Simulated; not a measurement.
## Band-structure calculation, with input and output: LuF3

The run: band-structure calculation of LuF3 (P-3m1, 4 atoms in the cell). Method and program: DFT, r2SCAN, plane waves, PAW, no spin polarisation.

The structure derives from a Materials Project entry. The geometry comes from this level: r2SCAN (a point of a series of strains).

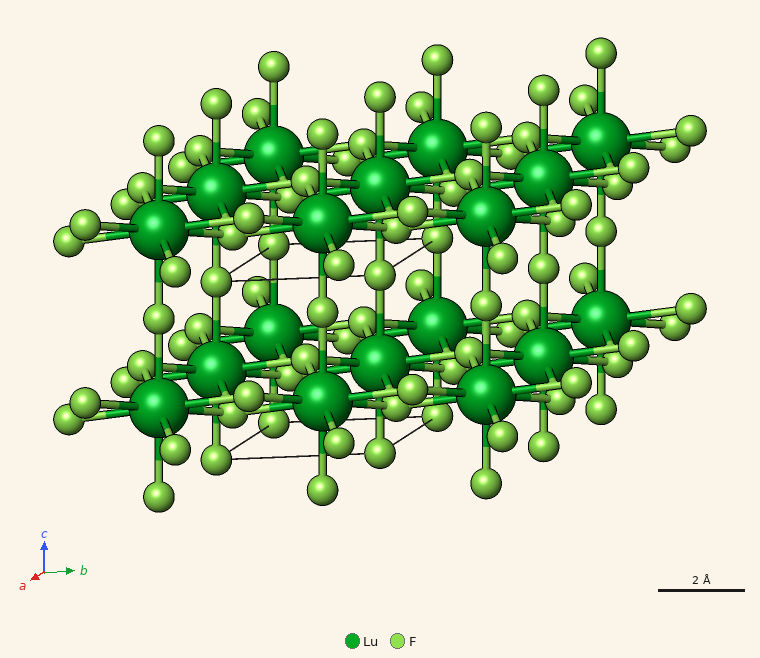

Fig. 1: The input geometry (ball-and-stick view of the cell of the calculation, repeated 2 × 2 × 2, seen slightly off an axis; bonded neighbours outside the cell are drawn too).

Results in brief:

- outcome: converged
- space group (tolerance 0.01 Å): P-3m1 (164)
- electrons treated: 46
- free energy: −17181.5982 eV
- Fermi energy: 5.239 eV
- gap on the k-point mesh: 7.26 eV
- pressure: 0.03 GPa
- largest force (length of the vector): under 0.001 eV/Å
- hardware: 4 threads of Arm Neoverse V2, 24 GiB of memory available, shared host
- wall time: 6.2 s (CPU time 22 s)
- peak memory: 0.58 GiB

Input file:
```yaml
crystal:
  lattice:
    - [3.8659663815, 0.0, 0.0]
    - [-1.9329831907, 3.3480250965, 0.0]
    - [0.0, 0.0, 4.267538868]
  atoms:
    - { symbol: Lu, position: [0.0, 0.0, 0.5] }
    - { symbol: F, position: [0.3333333333, 0.6666666667, 0.6095143435] }
    - { symbol: F, position: [0.6666666667, 0.3333333333, 0.3904856565] }
    - { symbol: F, position: [0.0, 0.0, 0.0] }
kpoints:
  mp_grid: { grid: [12, 12, 6] }
  band_path:
    path:
      - [0.0, 0.0, 0.0]
      - [0.5, 0.0, 0.0]
      - [0.3333333333, 0.3333333333, 0.0]
      - [0.0, 0.0, 0.5]
      - [0.5, 0.0, 0.5]
      - [0.3333333333, 0.3333333333, 0.5]
    npoints: 1
hamiltonian:
  xc: r2scan
scf:
  occupations: { method: fixed }
  n_extra_bands: 5
output:
  forces: true
  stress: true
  eigenvalues: true
  write_density: true
  write_potential: true
  elf: true
  volumetric_format: npy
```

Run as:
```bash
dft run input.yaml --threads 4 --pin off --max-ram 4608MiB --backend cpu --events-out ev --progress --plain --runs-dir out
```

Output:
```
scf.n_extra_bands = 5 over 23 filled bands (N_el = 46.0): the run solves 28 bands
Engine: dft, aarch64-unknown-linux-gnu
Pseudopotentials: kind: paw
Pseudopotential: Lu, paw, valence charge 25, recommended cutoff 500 eV (meta_gga), Lu.paw
Pseudopotential: F, paw, valence charge 7, recommended cutoff 500 eV (meta_gga), F.paw
Functional definition: r2SCAN
  parameter k0 = 0.174
  parameter k1 = 0.065
  parameter a1 = 4.9479
  exchange = r2scan_x(k0 = k0, k1 = k1, a1 = a1)
  correlation = r2scan_c
Crystal: 4 atoms, lattice volume = 55.236 Å³
Basis set: ecut = 500 eV, 1413 PW (Γ), exchange–correlation on 120×120×128 points (64 copies of the dense FFT grid, shifted against one another)
Bands: 28, of which v1, the nominal top of the filled ones, is band 23 counted from 1 (22 counted from 0)
Symmetry: 12 space group operations
Space group: P-3m1 (ITA 164), of the structure as read, at distance tolerance 3.8e-5 Å
k-points: 100 of 864
Non-local potential: Lu, projectors of the file, l = 0: 3, l = 1: 2, l = 2: 2, l = 3: 3
Non-local potential: F, projectors of the file, l = 0: 2, l = 1: 2, l = 2: 1
PAW form: soft (Blöchl's): semilocal exchange-correlation on the pseudo side does not see the compensation charge
PAW frozen core: Lu, regenerated for the run's functional (the file was generated under x = pbe(κ = 0.804, μ = 0.2195149727645171), c = pbe(β = 0.06672455060314922))
PAW frozen core: F, regenerated for the run's functional (the file was generated under x = pbe(κ = 0.804, μ = 0.2195149727645171), c = pbe(β = 0.06672455060314922))
PAW one-centre angular grid: Lu, 974 points (default); XC on 160 Gauss nodes
PAW one-centre angular grid: F, 302 points (default); XC on 160 Gauss nodes
Initial density: superposition of atomic densities (neutral atoms: chi_scale 0, normalization atom), corrected by the library's trained network
Initial wavefunctions: pseudopotential atomic-orbital guess
Functional: x = r2scan, c = r2scan; τ floored in thin density (d = 2e-4 eV/Å³)
SCF iter   1: F=—  HF=-17181.559640 eV  |F-HF|=—  |Δ(HF+E_count)|=         —  Δρ=1.00e-2  dr2=4.12e-2  dr2_τ=1.15e-1  ethr=1.77e-3  ⟨swp⟩=4.6  Hψ=10114  notcnv=0  defer=267
preconditioner: auto → Resta (q_TF=auto, 2.646 Å⁻¹)  ε∞=4.5  [insulator: Δε(μ)=7.633 eV  Ē_g=17.691 eV  n_scr=20 (ndim 8)  ℏωp=33.1 eV  f_vac=0.231  ε∞_Penn≈4.5]
SCF iter   2: F=—  HF=-17181.604962 eV  |F-HF|=—  |Δ(HF+E_count)|=   4.53e-2  Δρ=5.62e-3  dr2=1.04e-2  dr2_τ=3.46e-3  ethr=8.96e-5  ⟨swp⟩=3.0  Hψ=6339  notcnv=0  defer=295
SCF iter   3: F=—  HF=-17181.598254 eV  |F-HF|=—  |Δ(HF+E_count)|=   6.71e-3  Δρ=3.40e-3  dr2=3.23e-3  dr2_τ=4.76e-4  ethr=2.26e-5  ⟨swp⟩=2.8  Hψ=5319  notcnv=0  defer=296
SCF iter   4: F=—  HF=-17181.598193 eV  |F-HF|=—  |Δ(HF+E_count)|=   6.11e-5  Δρ=1.08e-3  dr2=4.96e-4  dr2_τ=5.67e-5  ethr=7.02e-6  ⟨swp⟩=3.0  Hψ=6104  notcnv=0  defer=296
SCF iter   5: F=—  HF=-17181.598144 eV  |F-HF|=—  |Δ(HF+E_count)|=   4.90e-5  Δρ=1.84e-4  dr2=1.20e-5  dr2_τ=2.44e-6  ethr=1.08e-6  ⟨swp⟩=2.0  Hψ=4537  notcnv=0  defer=297
SCF iter   6: F=—  HF=-17181.598159 eV  |F-HF|=—  |Δ(HF+E_count)|=   1.48e-5  Δρ=6.27e-5  dr2=1.67e-6  dr2_τ=2.02e-7  ethr=2.61e-8  ⟨swp⟩=2.0  Hψ=5000  notcnv=0  defer=111
SCF iter   7: F=—  HF=-17181.598158 eV  |F-HF|=—  |Δ(HF+E_count)|=   1.06e-7  Δρ=4.29e-5  dr2=5.24e-7  dr2_τ=6.56e-8  ethr=3.62e-9  ⟨swp⟩=2.0  Hψ=4607  notcnv=0  defer=112
SCF iter   8: F=-17181.598158 eV  HF=-17181.598158 eV  |F-HF|=2.49e-9  |Δ(HF+E_count)|=   1.23e-7  Δρ=5.95e-6  dr2=2.01e-8  dr2_τ=1.86e-9  ethr=2.17e-10  ⟨swp⟩=12.2  Hψ=23419  notcnv=0
SCF 1 converged in 8 iterations: F = -17181.598158 eV  dr2 = 2.01e-8
  greatest PAW one-centre occupation: 0.998 electrons in one spin orbital (limit 2), on the Lu atom at site 0 (counted from 0), in its partial waves of l = 3
```

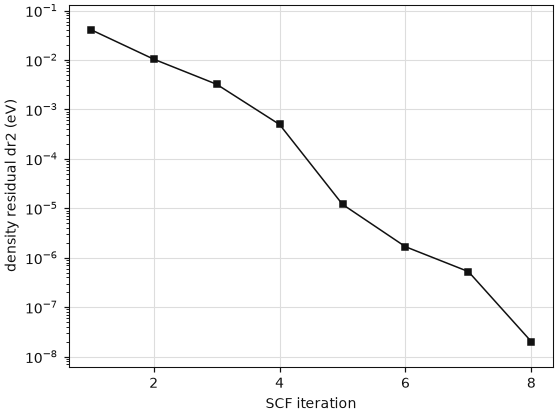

Fig. 2: Convergence of the self-consistent field: density residual dr2 against the SCF iteration. The residual falls at every step.

```
NSCF: frozen V_eff on 6 k-points
SCF converged after 8 iterations
Free energy (F): -17181.598158 eV
Harris-Foulkes:  -17181.598158 eV  (|F-HF|=2.49e-9)
Internal energy: -17181.598158 eV  (E = F + TS)
E sigma→0 (E₀):  -17181.598158 eV
Fermi energy:    5.238853 eV
--- Per-component energies (eV) ---
  E_band       = -196.260113
  E_kinetic    = 1043.406146
  E_local      = -9301.366701  (includes V_loc(G=0)·N_el)
  E_nonlocal   = 789.801146
  E_hartree    = 3858.113260
  E_xc         = -453.475947
  E_vxc        = -642.164516  (∫ρ·V_xc dr)
  E_paw        = -7992.426390  (= ΣΔE_a)
  E_vpaw       = 156.389615  (= ΣTr[D̂ρ^β])
  E_aug_tail   = 0.003234  (compensation charges beyond the density's cutoff)
  E_vtau       = 41.441814  (kinetic-family band-sum trace: ∫τ·v_τ [+ j·A + Jᵃ·Aᵃ] dr)
  E_ewald      = -5126.236255
  E_core_change = 0.583348  (= ΣΔE_core)
  E_smearing   = -0.000000  (= −TS)
  E_closure    = 0.000000  (closes the sum)
  Σ components = -17181.598158   (vs F -17181.598158, Δ=0.00e0)
--- Forces (eV/Å), atoms counted from 1 ---
  atom   1  Lu     0.00000000    -0.00000000     0.00000000
  atom   2  F      0.00000000    -0.00000000     0.00040665
  atom   3  F      0.00000000     0.00000000    -0.00040665
  atom   4  F     -0.00000000     0.00000000     0.00000000
  max |Σ_I F_I| component: 1.16e-18 eV/Å
--- Stress (GPa, compression-positive) ---
        0.032880      -0.000000      -0.000000
       -0.000000       0.032880       0.000000
       -0.000000       0.000000       0.027735
  P = ⅓ Tr σ = 0.0312 GPa (0.312 kbar)
--- Band table (eV; the first three rows and the last of 100) ---
  k-point 0: bands = ["-48.6599", "-18.8827", "-18.7048", "-18.7048", "-17.4432", "-16.5015", "-16.1985", "1.0233", "1.0233", "2.6544", "3.1654", "3.1819", "3.3539", "3.3539", "3.6511", "3.6511", "4.4085", "4.5143", "4.5221", "4.5221", "4.8773", "4.8773", "5.0705", "12.4988", "13.7012", "13.7012", "16.5250", "17.4441"]
  k-point 1: bands = ["-48.6595", "-19.1424", "-18.7037", "-18.7037", "-17.4206", "-16.2897", "-16.0567", "1.0206", "1.0206", "2.3821", "2.9599", "3.3025", "3.3757", "3.3757", "3.6394", "3.6394", "4.4085", "4.5074", "4.5074", "4.5085", "4.8128", "4.8128", "4.8625", "12.8956", "13.9213", "13.9213", "16.8549", "17.4754"]
  k-point 2: bands = ["-48.6588", "-19.5268", "-18.7014", "-18.7014", "-17.4018", "-16.2512", "-15.4859", "1.0146", "1.0146", "1.7183", "2.8079", "3.3375", "3.4393", "3.4393", "3.5998", "3.5998", "4.4085", "4.4547", "4.4547", "4.4888", "4.6172", "4.7105", "4.7105", "13.8821", "14.3693", "14.3693", "16.4646", "17.5493"]
  k-point 99: bands = ["-48.6508", "-19.5932", "-19.3652", "-19.3652", "-16.1326", "-16.1326", "-15.2160", "0.8300", "1.6651", "1.7280", "1.7280", "3.2985", "3.4257", "3.4257", "3.8908", "3.8908", "4.4338", "4.4416", "4.4511", "4.4511", "4.5127", "4.5127", "4.9988", "14.2106", "14.2106", "15.4452", "15.4452", "18.6783"]
```

File bands.tsv:
```
# k_distance	band_0	band_1	band_2	band_3	band_4	band_5	band_6	band_7	band_8	band_9	band_10	band_11	band_12	band_13	band_14	band_15	band_16	band_17	band_18	band_19	band_20	band_21	band_22	band_23	band_24	band_25	band_26	band_27
# fermi_ev = 5.238853
# lock_threshold_ev = 1e-6
# [0, 0, 0] at k_distance = 0.000000
# [0.5, 0, 0] at k_distance = 0.938342
# [0.3333333333, 0.3333333333, 0] at k_distance = 1.480094
# [0, 0, 0.5] at k_distance = 2.790023
# [0.5, 0, 0.5] at k_distance = 3.728365
# [0.3333333333, 0.3333333333, 0.5] at k_distance = 4.270117
# levels_relative_to = fermi_ev
# free_energy_ev = -17181.598158
# largest_residual_norms_ev = 2.195e-3 1.326e-3 1.168e-3 1.659e-3 2.030e-3 2.017e-3 2.637e-3 1.489e-3 4.474e-3 2.083e-3 1.251e-3 1.526e-3 1.845e-3 2.570e-3 2.514e-3 2.373e-3 1.855e-3 7.247e-4 1.640e-3 1.419e-3 1.212e-3 1.674e-3 1.797e-3 1.628e-3 2.733e-3 2.044e-3 2.173e-3 2.958e-3
0.000000	-53.898724	-24.121557	-23.943635	-23.943635	-22.682059	-21.740320	-21.437354	-4.215507	-4.215507	-2.584467	-2.073495	-2.056936	-1.885003	-1.885003	-1.587785	-1.587785	-0.830336	-0.724534	-0.716706	-0.716706	-0.361595	-0.361595	-0.168396	7.259946	8.462318	8.462318	11.286119	12.205278
0.938342	-53.891902	-24.957441	-24.013942	-23.996925	-22.002634	-21.743365	-21.048922	-3.950499	-3.357340	-2.788630	-2.392398	-2.352876	-2.065394	-1.901765	-1.758884	-1.321679	-0.844930	-0.781115	-0.767684	-0.600234	-0.455282	-0.427243	-0.102979	8.003153	8.528037	9.428645	11.098289	11.251321
1.480094	-53.891080	-24.610563	-24.610563	-24.010582	-21.760593	-21.371386	-21.371386	-4.277094	-3.010200	-3.010200	-2.368085	-2.325899	-2.325899	-1.921459	-1.316431	-1.316431	-0.798496	-0.762305	-0.762305	-0.538738	-0.492913	-0.492913	0.000000	8.224476	8.224476	9.754551	9.754551	11.083047
2.790023	-53.897198	-24.921075	-23.939118	-23.939118	-22.635039	-21.487782	-20.449039	-4.227530	-4.227530	-3.873134	-2.487407	-1.898091	-1.714624	-1.714624	-1.710108	-1.710108	-0.830305	-0.826091	-0.826091	-0.773716	-0.680840	-0.562743	-0.562743	9.359050	9.359050	9.818316	10.060573	12.355005
3.728365	-53.890474	-24.977733	-24.806212	-23.992178	-21.984353	-21.051751	-20.453623	-4.291227	-3.733961	-3.265325	-2.814376	-2.573936	-2.484795	-1.719732	-1.276493	-1.080534	-0.846405	-0.830610	-0.824811	-0.805468	-0.702974	-0.686202	-0.342651	8.867770	9.261592	9.815653	11.471813	12.286812
4.270117	-53.889609	-24.832005	-24.604009	-24.604009	-21.371436	-21.371436	-20.454890	-4.408879	-3.573792	-3.510901	-3.510901	-1.940328	-1.813163	-1.813163	-1.348094	-1.348094	-0.805038	-0.797232	-0.787720	-0.787720	-0.726135	-0.726135	-0.240019	8.971779	8.971779	10.206382	10.206382	13.439410
```

File rho_z.tsv:
```
# z_ang	rho[e/angstrom^3]
# format = dft-planar-average/11
# lattice	3.865966381	-0.000000000	0.000000000
# lattice	-1.932983191	3.348025097	0.000000000
# lattice	0.000000000	0.000000000	4.267538868
# sites	4
# site	71	0.000000000	0.000000000	2.133769434
# site	9	0.000000000	2.232016731	2.601126151
# site	9	1.932983191	1.116008365	1.666412717
# site	9	0.000000000	0.000000000	0.000000000
0.000000	6.950421e-1
0.133361	6.365368e-1
0.266721	4.931725e-1
0.400082	3.341654e-1
0.533442	2.151558e-1
0.666803	1.501771e-1
0.800164	1.278096e-1
0.933524	1.434504e-1
1.066885	2.052497e-1
1.200245	3.363952e-1
1.333606	5.615411e-1
1.466966	8.756885e-1
1.600327	1.254862e0
1.733688	1.684634e0
1.867048	2.133719e0
2.000409	2.501243e0
2.133769	2.646521e0
2.267130	2.501243e0
2.400491	2.133719e0
2.533851	1.684634e0
2.667212	1.254862e0
2.800572	8.756885e-1
2.933933	5.615411e-1
3.067294	3.363952e-1
3.200654	2.052497e-1
3.334015	1.434504e-1
3.467375	1.278096e-1
3.600736	1.501771e-1
3.734097	2.151558e-1
3.867457	3.341654e-1
4.000818	4.931725e-1
4.134178	6.365368e-1
```

File v_z.tsv:
```
# z_ang	v_es[eV]	v_tot[eV]
# format = dft-planar-average/11
# xc	r2scan
# density_cutoff_ev	2000
# datasets	Lu=:simpson_from_first_knot:soft:shift=0	F=:simpson_from_first_knot:soft:shift=0
# lattice	3.865966381	-0.000000000	0.000000000
# lattice	-1.932983191	3.348025097	0.000000000
# lattice	0.000000000	0.000000000	4.267538868
# sites	4
# site	71	0.000000000	0.000000000	2.133769434
# site	9	0.000000000	2.232016731	2.601126151
# site	9	1.932983191	1.116008365	1.666412717
# site	9	0.000000000	0.000000000	0.000000000
0.000000	9.261138e0	8.287204e-1
0.133361	9.422683e0	1.054173e0
0.266721	9.924643e0	1.779473e0
0.400082	1.068180e1	2.992728e0
0.533442	1.147528e1	4.280485e0
0.666803	1.196080e1	5.136304e0
0.800164	1.160033e1	4.890130e0
0.933524	1.069148e1	3.429942e0
1.066885	8.997976e0	8.601617e-1
1.200245	6.482032e0	-2.492808e0
1.333606	3.564453e0	-6.687237e0
1.466966	4.932853e-1	-1.120832e1
1.600327	-2.312787e0	-1.533428e1
1.733688	-4.616715e0	-1.882489e1
1.867048	-6.175931e0	-2.132674e1
2.000409	-7.274804e0	-2.302296e1
2.133769	-7.768788e0	-2.366521e1
2.267130	-7.274804e0	-2.302296e1
2.400491	-6.175931e0	-2.132674e1
2.533851	-4.616715e0	-1.882489e1
2.667212	-2.312787e0	-1.533428e1
2.800572	4.932853e-1	-1.120832e1
2.933933	3.564453e0	-6.687237e0
3.067294	6.482032e0	-2.492808e0
3.200654	8.997976e0	8.601617e-1
3.334015	1.069148e1	3.429942e0
3.467375	1.160033e1	4.890130e0
3.600736	1.196080e1	5.136304e0
3.734097	1.147528e1	4.280485e0
3.867457	1.068180e1	2.992728e0
4.000818	9.924643e0	1.779473e0
4.134178	9.422683e0	1.054173e0
```

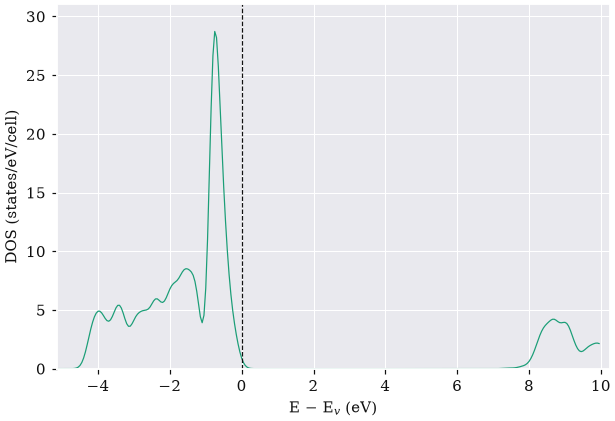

Fig. 3: Density of states (the curve is built from the levels of the k mesh with Gaussians 0.3 eV wide, which also blur the band edges), with energies from the valence-band top. There is a gap of 7.26 eV on the k-point mesh. Small ripples come from the finite k-point mesh.

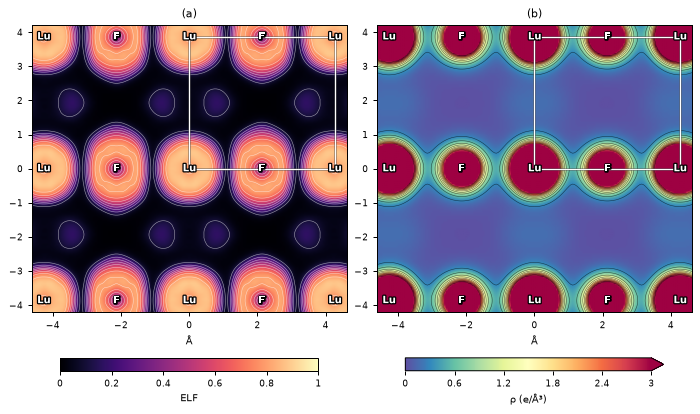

Fig. 4: (a) ELF; (b) valence pseudo-density on the (11̄0) plane of the conventional cell. Atoms in the plane: Lu and F. Lu–F (2.13 Å): ρ at the midpoint is about 0.53 e/Å³; the ELF peaks at about 0.80 in the valence shell of F, 0.6 Å from its nucleus, and drops to about 0.10 between the two atoms. Away from the nuclei the density in this plane falls to 0.01 e/Å³ at its lowest. The strong features right at Lu lie inside the PAW spheres (semicore, d or f shells) and say nothing about bonding. In a PAW calculation such maps are meaningful between the atoms, not at the nuclei.

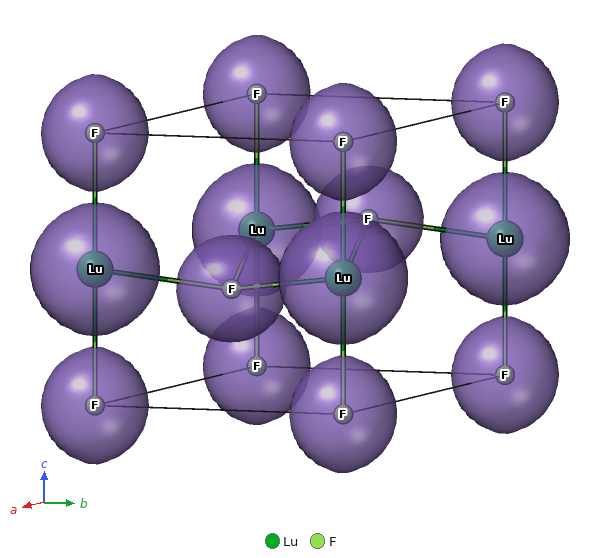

Fig. 5: Isosurface of the valence pseudo-density at 0.6 e/Å³ (purple), seen at an oblique angle. Sticks mark near contacts. The outline is the cell set on symmetry axes. At this value the density breaks into separate islands; it holds about 85 % of the electrons treated as valence. It is pinched off along the Lu–F (2.13 Å) and Lu–F (2.28 Å) contacts. On the grid the lowest density along these lines, outside the cores, is 0.5 e/Å³ (Lu–F, 2.13 Å) and 0.35 e/Å³ (Lu–F, 2.28 Å).

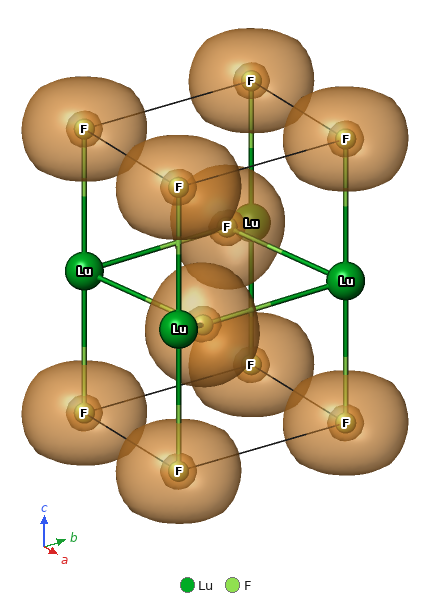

Fig. 6: Isosurface of the ELF at 0.65 (orange), seen slightly off an axis. Only the valence region is drawn (cores and ρ < 0.01 e/Å³ removed). Sticks mark near contacts. The outline is the cell set on symmetry axes. Profiles from the grid: Lu–F (2.13 Å): the ELF peaks at about 0.80 in the valence shell of F, 0.6 Å from its nucleus, and drops to about 0.10 between the two atoms.
